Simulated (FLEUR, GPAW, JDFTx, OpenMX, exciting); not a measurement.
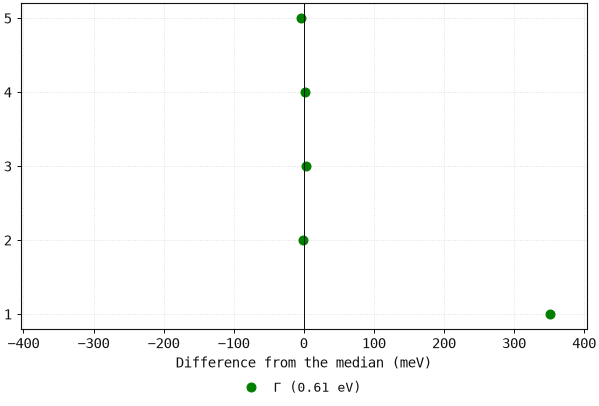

Lowest conduction level at Γ, counted from the valence-band top at Γ, for zincblende CdTe, space group F-43m (No. 216), 2 atoms in the primitive cell; cubic a = 6.410 Å. Five programs ran LDA (no spin polarisation, no spin-orbit coupling) on the same cell and 7×7×7 k mesh. The plot shows each result less the median of the plane-wave and all-electron runs, which the legend gives.

The programs are FLEUR, GPAW, JDFTx, OpenMX and exciting. Which number lies farthest out, and which program is it likely to be?

Number 1, off by +351 meV at Γ; it is OpenMX (local basis). The numbers: 1 OpenMX; 2 FLEUR; 3 GPAW; 4 JDFTx; 5 exciting.

The plane-wave and all-electron programs (GPAW, exciting, JDFTx and FLEUR) agree within 7 meV at this point; their potentials differ as well, also in the shells treated as valence. OpenMX departs by +351 meV (at Γ).

| program | kind | valence electrons | Γ (eV) |
| --- | --- | --- | --- |
| OpenMX | local basis | 28 | 0.960 |
| FLEUR | all-electron | – | 0.607 |
| GPAW | plane waves | 18 | 0.611 |
| JDFTx | plane waves | 36 | 0.610 |
| exciting | all-electron | – | 0.605 |

Settings. OpenMX 2013 LDA set, Te7.0-s3p2d2f1, Cd7.0-s3p2d2, grid cutoff 500 Ry, Fermi-Dirac smearing of 0.05 eV (OpenMX 3.8.5). all-electron, Fermi-Dirac smearing of 0.05 eV (FLEUR MaX-R8.1 (later development tree)). the program's PAW data sets (release 1.2.1) made for this functional, 600 eV cutoff, Fermi-Dirac smearing of 0.05 eV (GPAW). PseudoDojo-SR-LDA-0.4.1-standard, 1388 eV cutoff, Fermi-Dirac smearing of 0.05 eV (JDFTx 1.7.0 (patched build)). all-electron LAPW+lo, shipped species files, valence relativity iora*, Fermi-Dirac smearing of 0.05 eV (exciting).

Spin-orbit coupling is left out, which matters for Te. LDA, GGA and most meta-GGA functionals understate gaps. OpenMX: the basis of atomic orbitals isn't converged, which shifts gaps and empty levels.

Wall times with 2 atoms in the input: LDA band structure in GPAW, 61 s, on one thread. The hosts were shared with other jobs.
